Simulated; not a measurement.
## Two runs on SnO2

System: SnO2 (P4₂/mnm, 6 atoms in the cell).
Method of run 1: Kohn-Sham DFT of a periodic cell, PBEsol with D3(BJ)-ATM, built-in PAW, no spin polarisation.

The structure derives from an entry of the Crystallography Open Database. Text and figures count atoms from 1; the logs count them from 0 in places.

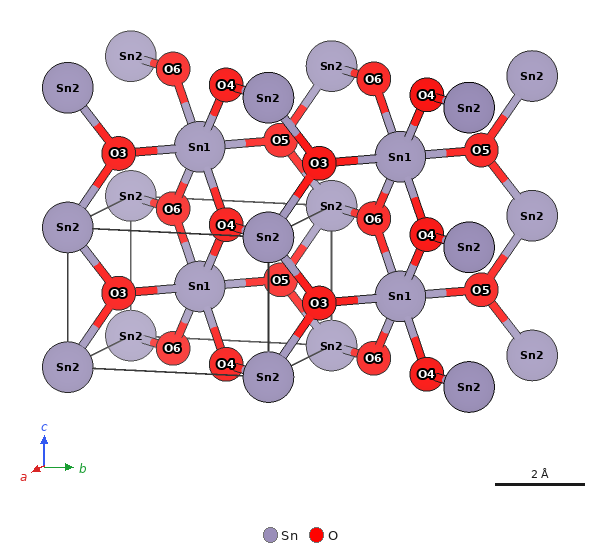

**Figure 1.** The input geometry (ball-and-stick view of the cell of the calculation, repeated 1 × 2 × 2, seen slightly off an axis; atoms are numbered from 1 in the order of the input). An atom can appear more than once, as a periodic image. Near neighbours in the periodic cell (some may lie outside the picture): Sn has 6 O at 2.05 to 2.06 Å; O has 3 Sn at 2.05 to 2.06 Å.

**The input, run 1**
```yaml
crystal:
  lattice:
    - [4.738, 0.0, 0.0]
    - [0.0, 4.738, 0.0]
    - [0.0, 0.0, 3.1865]
  atoms:
    - { symbol: Sn, position: [0.5, 0.5, 0.5] }
    - { symbol: Sn, position: [0.0, 0.0, 0.0] }
    - { symbol: O, position: [0.8071, 0.1929, 0.5] }
    - { symbol: O, position: [0.6929, 0.6929, 0.0] }
    - { symbol: O, position: [0.1929, 0.8071, 0.5] }
    - { symbol: O, position: [0.3071, 0.3071, 0.0] }
hamiltonian:
  xc: pbesol
  pseudopotentials: { kind: paw }
  dispersion: d3bjatm
kpoints:
  mp_grid: { grid: [6, 6, 8] }
scf:
  occupations: { method: fermi_dirac, width: 0.05 }
output:
  forces: true
  stress: true
  eigenvalues: true
relax:
  f_tol: 0.01
  max_steps: 40
  cell: { stress_tol: 0.05 }
```

Launched with:
```bash
dft run input.yaml --threads 2 --pin off --max-ram 5632MiB --backend cpu --events-out ev --progress --plain --runs-dir out
```

Hardware: 2 threads of Intel Xeon (Granite Rapids), 16 GiB of memory available, shared host.

**Output, shortened to warnings, some set-up lines, iterations and results (run 1)**
```
Basis set: ecut = 420 eV, 1411 PW (Γ), exchange–correlation on 64×64×48 points (8 copies of the dense FFT grid, shifted against one another)
Symmetry: 16 space group operations
k-points: 50 of 288
Initial density: superposition of atomic densities (neutral atoms: chi_scale 0, normalization atom), corrected by the library's trained network
[...]
SCF iter   1: F=—  HF=-14144.163232 eV  |F-HF|=—  |Δ(HF+E_count)|=         —  Δρ=1.60e-2  dr2=1.45e-1  ethr=1.77e-3  ⟨swp⟩=6.0  Hψ=7021  notcnv=0  defer=6
SCF iter   2: F=—  HF=-14144.122018 eV  |F-HF|=—  |Δ(HF+E_count)|=   4.12e-2  Δρ=2.53e-3  dr2=2.16e-3  ethr=2.78e-4  ⟨swp⟩=2.1  Hψ=2706  notcnv=0  defer=88
SCF iter   3: F=—  HF=-14144.121828 eV  |F-HF|=—  |Δ(HF+E_count)|=   1.90e-4  Δρ=1.21e-3  dr2=6.06e-4  ethr=4.15e-6  ⟨swp⟩=2.2  Hψ=2402  notcnv=0  defer=88
SCF iter   4: F=—  HF=-14144.121877 eV  |F-HF|=—  |Δ(HF+E_count)|=   4.90e-5  Δρ=4.05e-4  dr2=9.63e-5  ethr=1.17e-6  ⟨swp⟩=1.0  Hψ=1512  notcnv=0  defer=88
SCF iter   5: F=—  HF=-14144.121814 eV  |F-HF|=—  |Δ(HF+E_count)|=   6.25e-5  Δρ=6.33e-5  dr2=3.42e-6  ethr=1.85e-7  ⟨swp⟩=3.0  Hψ=3128  notcnv=0  defer=88
[... 42 lines ...]
SCF iter   2: F=—  HF=-14144.130749 eV  |F-HF|=—  |Δ(HF+E_count)|=   4.11e-5  Δρ=3.01e-6  dr2=2.52e-9  ethr=1.12e-11  ⟨swp⟩=3.2  Hψ=3510  notcnv=0
SCF iter   3: F=—  HF=-14144.130749 eV  |F-HF|=—  |Δ(HF+E_count)|=   1.88e-9  Δρ=6.88e-7  dr2=2.58e-10  ethr=4.85e-12  ⟨swp⟩=2.8  Hψ=2662  notcnv=0
SCF iter   4: F=-14144.130749 eV  HF=-14144.130749 eV  |F-HF|=1.46e-11  |Δ(HF+E_count)|=  1.46e-10  Δρ=3.40e-7  dr2=3.37e-11  ethr=1.00e-12  ⟨swp⟩=6.1  Hψ=6162  notcnv=0
SCF 8 converged in 4 iterations: F = -14144.130749 eV  dr2 = 3.37e-11
relax step   8: F+E_penalty+E_count = -14144.13074918 eV  Δ(F+E_penalty+E_count) = -1.942e-4 eV  max|allowed force component| = 2.733e-5 eV/Å  Δτ_max = 0.0000 Å  P = +0.003 …
basis re-selected at this cell: Δ(F+E_penalty+E_count) = -1.942e-4 eV, ΔP = +0.001 GPa vs the last step (what re-selecting the basis moved, of the pressure what is left beyond the Pulay correction that the steps carried, after the strain that the cell walked since its last selection, with what the …
SCF converged after 4 iterations
Free energy (F): -14144.130749 eV
Harris-Foulkes:  -14144.130749 eV  (|F-HF|=1.46e-11)
Internal energy: -14144.130749 eV  (E = F + TS)
E sigma→0 (E₀):  -14144.130749 eV
Entropy (-TS):   -0.000000 eV (-0.000 meV/atom)
Fermi energy:    9.787726 eV
--- Per-component energies (eV) ---
  E_band       = -127.691697
  E_kinetic    = 1080.861657
  E_local      = -2870.569897  (includes V_loc(G=0)·N_el)
  E_nonlocal   = 139.236272
  E_hartree    = 1486.844450
  E_xc         = -1043.942442
  E_vxc        = -562.066281  (∫ρ·V_xc dr)
  E_paw        = -8763.616655  (= ΣΔE_a)
  E_vpaw       = -888.852446  (= ΣTr[D̂ρ^β])
  E_aug_tail   = 0.009970  (compensation charges beyond the density's cutoff)
  E_ewald      = -4172.596337
  E_disp       = -1.068598  (pairwise vdW)
  E_core_change = 0.710831  (= ΣΔE_core)
  E_smearing   = -0.000000  (= −TS)
  E_closure    = 0.000000  (closes the sum)
  Σ components = -14144.130749   (vs F -14144.130749, Δ=0.00e0)
--- Forces (eV/Å), atoms counted from 1 ---
  atom   1  Sn     0.00000000    -0.00000000     0.00000000
  atom   2  Sn    -0.00000000    -0.00000000     0.00000000
  atom   3  O      0.00002733    -0.00002733     0.00000000
  atom   4  O     -0.00002733    -0.00002733    -0.00000000
  atom   5  O     -0.00002733     0.00002733    -0.00000000
  atom   6  O      0.00002733     0.00002733     0.00000000
  max |Σ_I F_I| component: 1.73e-18 eV/Å
--- Stress (GPa, compression-positive) ---
        0.003553      -0.000000      -0.000000
       -0.000000       0.003553       0.000000
       -0.000000       0.000000       0.002680
  P = ⅓ Tr σ = 0.0033 GPa (0.033 kbar)
--- Relaxed structure (6 steps of the walk, 6 accepted, 2 SCFs on fresh bases) ---
  F+E_penalty+E_count = -14144.13074918 eV   max|allowed force component| = 2.733e-5 eV/Å   (the final SCF, on the basis selected at the relaxed cell)
  cell:  # Å, volume = 72.2242 Å³
    - [4.747312934041649, 5.495504133089122e-34, -4.945948964821429e-34]
[...]
```

Run 2 used a changed input.

**The two runs side by side**

| quantity | run 1 | run 2 |
| --- | --- | --- |
| outcome | converged | converged |
| free energy per atom (eV) | −2357.3551 | −2357.1780 |
| gap on the mesh (eV) | 1.04 | 0.92 |
| pressure (GPa) | 0.00 | 0.01 |
| volume per atom (Å³) | 12.04 | 12.18 |
| largest force (eV/Å) | 0.000 | 0.000 |
| SCF iterations | 36 | 38 |
| irreducible k-points | 50 | 50 |
| wall time (shared host) | 13 s | 13 s |

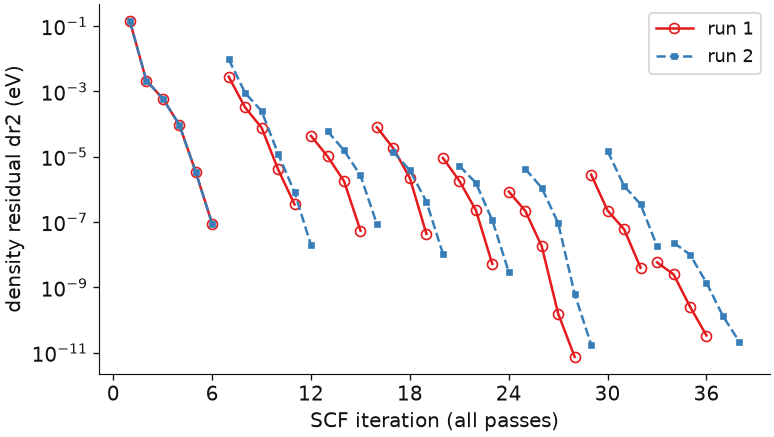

**Figure 2.** Convergence of the two runs: density residual dr2 against the SCF iteration. A break in a curve parts two SCF passes. Run 1 takes 36 iterations in all, and run 2 takes 38.

What was changed in the input?

The change (lines with − go, lines with + come):
```diff
-  dispersion: d3bjatm
```

The total energies belong to different models, so their difference says nothing on which is more stable or more accurate. The gap on the mesh goes from 1.04 to 0.92 eV. The volume per atom goes from 12.04 to 12.18 Å³. The SCF takes 38 iterations over all geometry steps against 36.

**Output, shortened to warnings, some set-up lines, iterations and results (run 2)**
```
Basis set: ecut = 420 eV, 1411 PW (Γ), exchange–correlation on 64×64×48 points (8 copies of the dense FFT grid, shifted against one another)
Symmetry: 16 space group operations
k-points: 50 of 288
Initial density: superposition of atomic densities (neutral atoms: chi_scale 0, normalization atom), corrected by the library's trained network
[...]
SCF iter   1: F=—  HF=-14143.084762 eV  |F-HF|=—  |Δ(HF+E_count)|=         —  Δρ=1.60e-2  dr2=1.45e-1  ethr=1.77e-3  ⟨swp⟩=6.0  Hψ=7021  notcnv=0  defer=6
SCF iter   2: F=—  HF=-14143.043548 eV  |F-HF|=—  |Δ(HF+E_count)|=   4.12e-2  Δρ=2.53e-3  dr2=2.16e-3  ethr=2.78e-4  ⟨swp⟩=2.1  Hψ=2706  notcnv=0  defer=88
SCF iter   3: F=—  HF=-14143.043358 eV  |F-HF|=—  |Δ(HF+E_count)|=   1.90e-4  Δρ=1.21e-3  dr2=6.06e-4  ethr=4.15e-6  ⟨swp⟩=2.2  Hψ=2402  notcnv=0  defer=88
SCF iter   4: F=—  HF=-14143.043407 eV  |F-HF|=—  |Δ(HF+E_count)|=   4.90e-5  Δρ=4.05e-4  dr2=9.63e-5  ethr=1.17e-6  ⟨swp⟩=1.0  Hψ=1512  notcnv=0  defer=88
SCF iter   5: F=—  HF=-14143.043345 eV  |F-HF|=—  |Δ(HF+E_count)|=   6.25e-5  Δρ=6.33e-5  dr2=3.42e-6  ethr=1.85e-7  ⟨swp⟩=3.0  Hψ=3128  notcnv=0  defer=88
[... 44 lines ...]
SCF iter   3: F=—  HF=-14143.067750 eV  |F-HF|=—  |Δ(HF+E_count)|=   6.26e-8  Δρ=1.66e-6  dr2=1.39e-9  ethr=1.95e-11  ⟨swp⟩=2.2  Hψ=2146  notcnv=0
SCF iter   4: F=—  HF=-14143.067750 eV  |F-HF|=—  |Δ(HF+E_count)|=  2.51e-10  Δρ=8.02e-7  dr2=1.32e-10  ethr=2.68e-12  ⟨swp⟩=2.0  Hψ=2195  notcnv=0
SCF iter   5: F=-14143.067750 eV  HF=-14143.067750 eV  |F-HF|=1.64e-11  |Δ(HF+E_count)|=  4.40e-10  Δρ=2.13e-7  dr2=2.16e-11  ethr=1.00e-12  ⟨swp⟩=5.3  Hψ=5670  notcnv=0
SCF 8 converged in 5 iterations: F = -14143.067750 eV  dr2 = 2.16e-11
relax step   8: F+E_penalty+E_count = -14143.06775046 eV  Δ(F+E_penalty+E_count) = -3.112e-4 eV  max|allowed force component| = 3.650e-5 eV/Å  Δτ_max = 0.0000 Å  P = +0.009 …
basis re-selected at this cell: Δ(F+E_penalty+E_count) = -3.112e-4 eV, ΔP = +0.003 GPa vs the last step (what re-selecting the basis moved, of the pressure what is left beyond the Pulay correction that the steps carried, after the strain that the cell walked since its last selection, with what the …
SCF converged after 5 iterations
Free energy (F): -14143.067750 eV
Harris-Foulkes:  -14143.067750 eV  (|F-HF|=1.64e-11)
Internal energy: -14143.067749 eV  (E = F + TS)
E sigma→0 (E₀):  -14143.067750 eV
Entropy (-TS):   -0.000001 eV (-0.000 meV/atom)
Fermi energy:    9.558828 eV
--- Per-component energies (eV) ---
  E_band       = -136.383438
  E_kinetic    = 1079.351999
  E_local      = -2894.870964  (includes V_loc(G=0)·N_el)
  E_nonlocal   = 139.011858
  E_hartree    = 1494.977958
  E_xc         = -1043.555682
  E_vxc        = -561.542277  (∫ρ·V_xc dr)
  E_paw        = -8763.193012  (= ΣΔE_a)
  E_vpaw       = -888.299896  (= ΣTr[D̂ρ^β])
  E_aug_tail   = 0.009918  (compensation charges beyond the density's cutoff)
  E_ewald      = -4155.510656
  E_core_change = 0.710831  (= ΣΔE_core)
  E_smearing   = -0.000001  (= −TS)
  E_closure    = 0.000000  (closes the sum)
  Σ components = -14143.067750   (vs F -14143.067750, Δ=0.00e0)
--- Forces (eV/Å), atoms counted from 1 ---
  atom   1  Sn    -0.00000000     0.00000000     0.00000000
  atom   2  Sn    -0.00000000     0.00000000     0.00000000
  atom   3  O      0.00003650    -0.00003650     0.00000000
  atom   4  O     -0.00003650    -0.00003650     0.00000000
  atom   5  O     -0.00003650     0.00003650    -0.00000000
  atom   6  O      0.00003650     0.00003650    -0.00000000
  max |Σ_I F_I| component: 1.73e-18 eV/Å
--- Stress (GPa, compression-positive) ---
        0.010560      -0.000000       0.000000
       -0.000000       0.010560       0.000000
        0.000000       0.000000       0.004904
  P = ⅓ Tr σ = 0.0087 GPa (0.087 kbar)
--- Relaxed structure (6 steps of the walk, 6 accepted, 2 SCFs on fresh bases) ---
  F+E_penalty+E_count = -14143.06775046 eV   max|allowed force component| = 3.650e-5 eV/Å   (the final SCF, on the basis selected at the relaxed cell)
  cell:  # Å, volume = 73.0530 Å³
    - [4.768995479508081, 1.3738760332722803e-33, -1.0853821783200048e-33]
    - [3.846852893162385e-34, 4.768995479508081, -6.594604959706946e-34]
[...]
```
